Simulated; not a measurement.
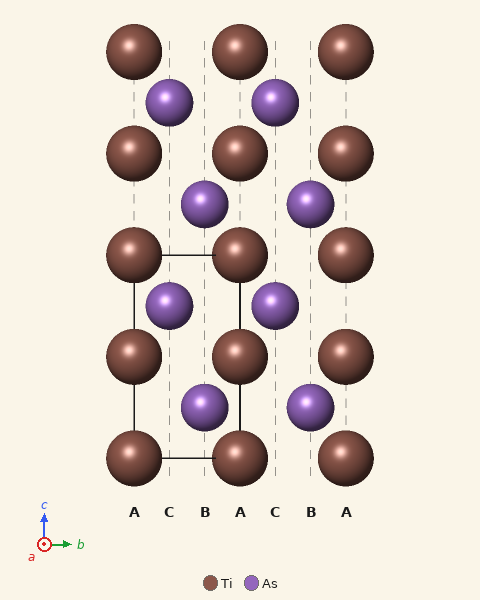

Projection along an edge of the hexagonal mesh, stacking direction c upwards. The dashed lines mark the three columns A (0, 0), B (1/3, 2/3) and C (2/3, 1/3). The sequence starts with the first layer at or above the cell's origin.

The compound is TiAs, taken as coordinates from a relaxation at fixed volume with DFT r2SCAN, scalar-relativistic, plane waves, PAW.

Read off the stacking sequence over one period.

Ti(A) – As(B) – Ti(A) – As(C) (four layers in 6.02 Å).

How are the As layers alone stacked?

As layers alone: BC, the hexagonal close-packed type.

Which positions between or in the As layers do the other atoms fill?

Ti: two octahedral sites, counted in one hexagonal cell.

A run of the r2SCAN fixed-volume relaxation behind this (4 atoms in its input) took 75 s (wall time) on one thread of Arm Neoverse V2, with a peak memory of 0.64 GiB. The host was shared with other jobs. The program was a development build.
